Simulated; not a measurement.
System: C6O (slab).

Input file:

```
crystal:
  lattice:
    - [2.4650495083, 0.0, 0.0]
    - [-1.2325247541, 2.1347954958, 0.0]
    - [0.0, 0.0, 25.6987123425]
  atoms:
    - { symbol: C, position: [0.6666666667, 0.3333333333, 0.3307558716] }
    - { symbol: C, position: [0.3333333333, 0.6666666667, 0.3308185209] }
    - { symbol: C, position: [0.3333333333, 0.6666666667, 0.4610562199] }
    - { symbol: C, position: [0.0, 0.0, 0.4611188691] }
    - { symbol: C, position: [0.0, 0.0, 0.5913565682] }
    - { symbol: C, position: [0.6666666667, 0.3333333333, 0.5914192174] }
    - { symbol: O, position: [0.6666666667, 0.3333333333, 0.6466749042], spin: 2.0 }
basis:
  ecutwfc: 420
kpoints:
  mp_grid: { grid: [12, 12, 1] }
hamiltonian:
  xc: pbe
  dispersion: d3bj
scf:
  occupations: { method: gaussian, width: 0.05 }
output:
  forces: true
  eigenvalues: true
  populations: true
  write_density: true
  write_potential: true
  elf: true
  volumetric_format: npy
magnetization:
  spin_polarized: true
relax:
  adjacent_minimum: "off"
  f_tol: 0.03
  max_steps: 70
  constraints: [{ sites: [0, 1] }]
efield:
  axis: 3
  dipole_correction: true
  ramp_width: 0.04
```

Run with:

```sh
dft run input.yaml --threads 1 --pin off --max-ram 2560MiB --backend cpu --events-out ev --progress --plain --runs-dir out
```

The fields are those of the relaxed geometry.

The program warned that a starting moment wasn't kept; spin-polarised.

Theory: DFT PBE+D3(BJ), scalar-relativistic, plane waves, PAW.

Q: Predict the valence pseudo-density, electron localisation function and spin density between the atoms.

A: C–O (1.42 Å): the density is about 2 e/Å³ at the midpoint; the ELF peaks at about 0.85 between the atoms.
C–C (1.42 Å): the density is about 2 e/Å³ at the midpoint; the ELF peaks at about 0.95 between the atoms.
C–C (1.47 Å): ρ is about 1.9 e/Å³ halfway; the ELF peaks at about 0.95 between the atoms.
The largest spin moments sit on O: +0.7 μB in one cell of 7 atoms, with smaller moments on C (up to +0.18 μB): with much of the spin spread outside that site. The cell of the calculation (7 atoms) carries 1.3 μB of net spin moment.

Q: Does the calculation make it a metal, or give it a gap?

A: It is metallic or semimetallic at this level of theory: no gap opens.

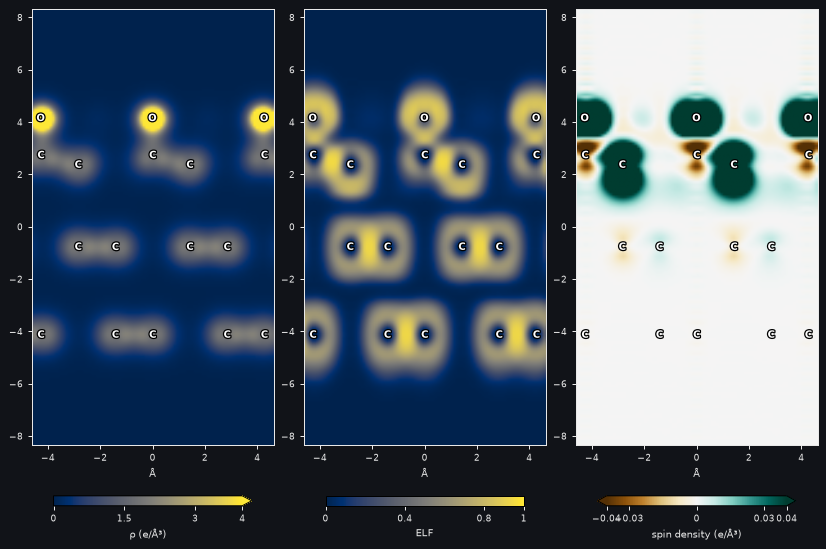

Computed valence pseudo-density, electron localisation function and spin density on the (110) plane of the calculation cell, a cut from vacuum to vacuum, in this order. 

In a PAW calculation such maps are meaningful between the atoms, not at the nuclei.

Time and hardware: the PBE+D3(BJ) relaxation behind this (7 atoms in its input) took 3.9 min on one thread of Intel Xeon at 2.7 GHz, with a peak memory of 0.44 GiB. The host was shared, and the program was a development build.
